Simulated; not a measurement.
System: Rh, space group P6_3/mmc (No. 194).

Starting cell:
```yaml
crystal:
  lattice:
    - [2.69174, 0.00000, 0.00000]
    - [-1.34587, 2.33112, 0.00000]
    - [0.00000, 0.00000, 8.79807]
  atoms:
    - { symbol: Rh, position: [0.66667, 0.33333, 0.75000] }
    - { symbol: Rh, position: [0.00000, 0.00000, 0.50000] }
    - { symbol: Rh, position: [0.33333, 0.66667, 0.25000] }
    - { symbol: Rh, position: [0.00000, 0.00000, 0.00000] }
```

Computed with an electronic-structure code: plane-wave DFT, no spin polarisation; energies at scaled volumes of the given cell, shape and fractions fixed, counted from the fit's minimum, third-order Birch-Murnaghan fit. Level: r2SCAN.

- k mesh: 11×11×3
- occupations: Fermi–Dirac
- smearing width: 0.05 eV
- potentials: built-in PAW
- wave cutoff: 500 eV
- density cutoff: 2000 eV

Predict the energy and pressure against volume. The volume takes the values 12.97, 13.25, 13.53, 13.80, 14.08, 14.35, 14.63 Å³/atom.

A third-order Birch–Murnaghan fit gives V0 = 13.74 Å³/atom, B0 = 280 GPa and B′ = 5.2. The energy is 42.50 meV/atom at volume 12.97 Å³/atom and 44.00 meV/atom at 14.63 Å³/atom; the lowest computed point is at volume 13.80 Å³/atom (0.21 meV/atom), in a single well. The pressure falls from 18.76 GPa at volume 12.97 Å³/atom to −14.90 GPa at 14.63 Å³/atom, and changes sign near 13.75 Å³/atom.

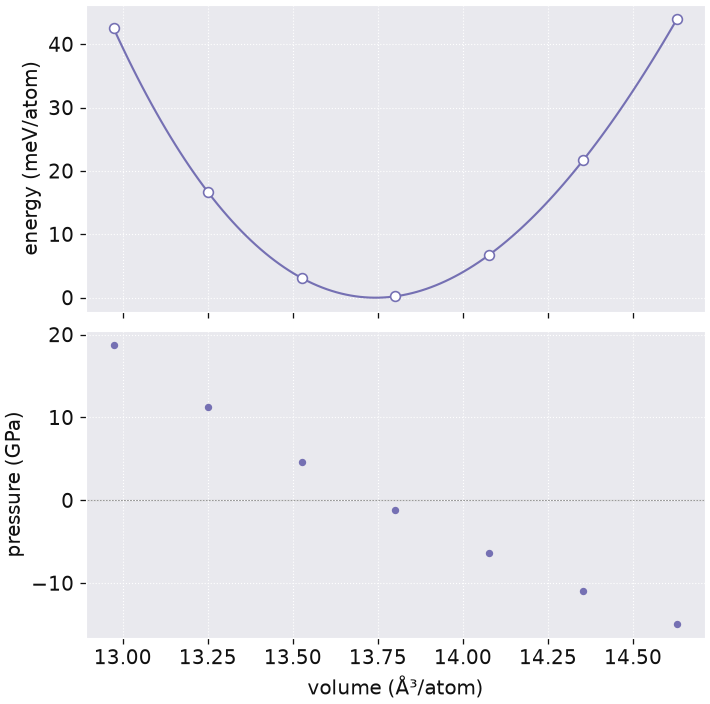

Keep in mind: the atomic fractions, and in a volume scan the shape, are frozen while scaling, which makes layered, chain and framework solids too stiff.

Cost: a run of the r2SCAN equation of state behind this (4 atoms in its input) took 22 s (wall time) on 2 threads of Intel Xeon Platinum 8488C (Sapphire Rapids). The host was shared, so the time is rough. The program was a development build.
